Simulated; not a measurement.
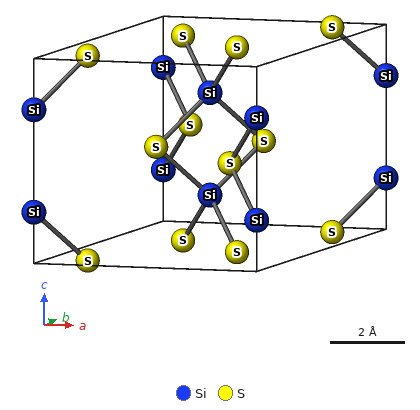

Lattice vibrations of solid SiS2, space group Ibam (No. 72), at the zone centre. Style: ball-and-stick. Shown: the conventional cell (2 times the calculation's cell), from a free direction. Lengths and directions refer to the drawn axes.

Computed with DFT PBE, scalar-relativistic, plane waves, PAW. Set-up: plane-wave cutoff 420 eV; k-point mesh 6 × 6 × 6; occupations fixed; no spin polarisation.

Frequencies are those without the non-analytic (LO–TO) term.

Q: Give the spectrum at this point.

A: The calculation's cell holds 6 atoms, so there are 15 optical modes, in 13 levels when close ones are counted together. No level is unstable.

| level | symmetry | frequency (cm⁻¹) | activity |
| --- | --- | --- | --- |
| 1 | B₁g | 22 | Raman-active |
| 2 | A_g | 112 | Raman-active |
| 3 | B₃u | 171 | infrared-active |
| 4 | B₂u | 173 | infrared-active |
| 5 | B₃g | 174 | Raman-active |
| 6 | B₂g | 176 | Raman-active |
| 7 | B₁g | 342 | Raman-active |
| 8 | A_u | 353 | silent |
| 9 | two close modes | 416 | not assigned |
| 10 | A_g | 417 | Raman-active |
| 11 | B₁u | 451 | infrared-active |
| 12 | two close modes | 571 | not assigned |
| 13 | B₁g | 608 | Raman-active |

The modes drawn as arrows (one member of each degenerate set), 6 of the levels:

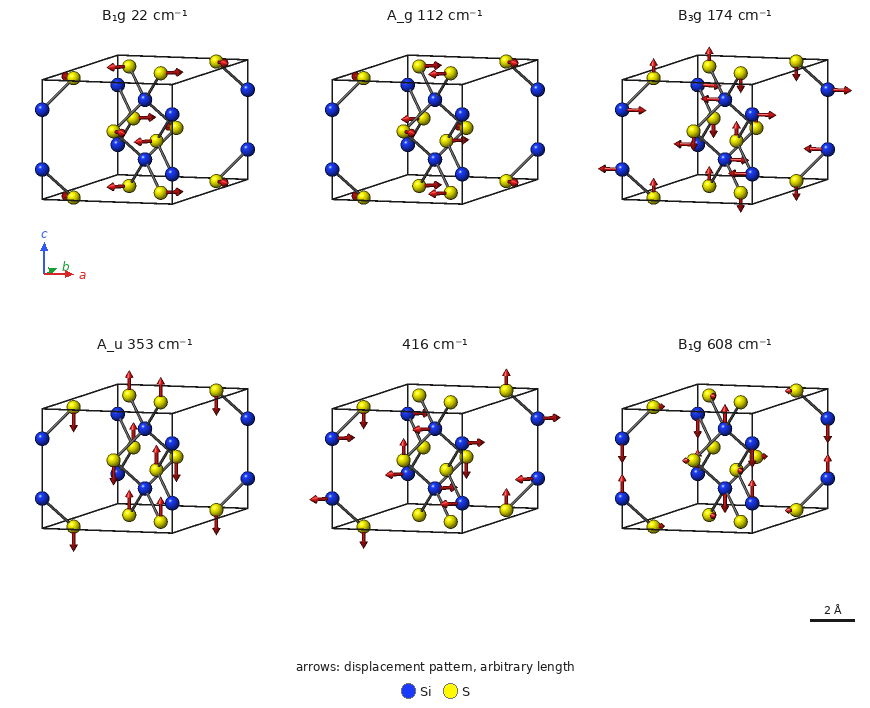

A run of the PBE phonon calculation behind this took 33 min of wall time on one thread of Arm Neoverse V1, with a peak memory of 2 GiB. Command: `dft run input.yaml --threads 1 --pin off --max-ram 2560MiB --backend cpu --events-out ev --progress --plain --runs-dir out`. The host was shared, so the time is rough. The program was a development build.
